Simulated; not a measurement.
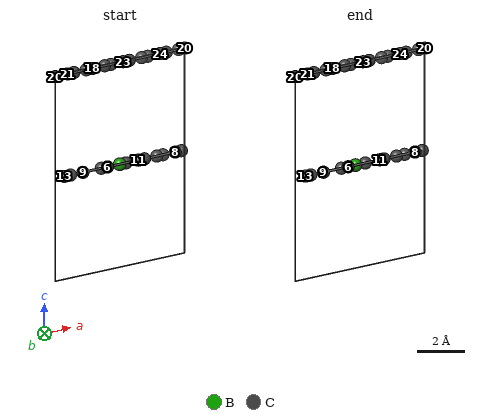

The structure of a defect cell of composition BC26 before (left) and after (right) a relaxation, at one scale.

Style: ball-and-stick. Shown: the cell of the calculation, reduced to other axes (origin shifted), along the b axis. Lengths and directions refer to the drawn axes.

Case: B after trading places with the vacancy, charge +0, atoms relaxed.

Theory: DFT PBE, scalar-relativistic, plane waves, PAW. (plane-wave cutoff 420 eV; k-point mesh 4 × 4 × 4; occupations gaussian; smearing width 0.1 eV; no spin polarisation; atoms relaxed in a fixed cell; force threshold 0.02 eV/Å; at most 60 steps)

What changed between the two?

After 6 geometry steps the energy has fallen by 0.449 eV per cell of the calculation. The largest force component goes from 2.7 to 0.017 eV/Å. The B atom moves most: 0.20 Å roughly along [−3 1 0]. Largest moves by element: B 0.20 Å, C 0.08 Å. The lattice vectors keep their values. Some distances before and after: B–C 1.424 → 1.540 Å, C–C 1.424 → 1.460 Å, C–C 1.424 → 1.404 Å, C–C 1.424 → 1.437 Å. Bond angles that change, for instance: C–B–C 120.0° → 110.0°, C–C–C 120.0° → 114.0°, C–C–C 120.0° → 114.6°.

Limits of the set-up: the periodic images lie only 6.5 Å apart, so the values are limited by the cell's size.

Cost: the PBE relaxation behind this (27 atoms in its input) took 94 s (wall time) on 4 threads of Intel Xeon 6975P-C (Granite Rapids), with a peak memory of 1.3 GiB. Launch command: `dft run input.yaml --threads 4 --pin off --max-ram 10240MiB --backend cpu --events-out ev --progress --plain --runs-dir out`. The host was shared, and the program was a development build.
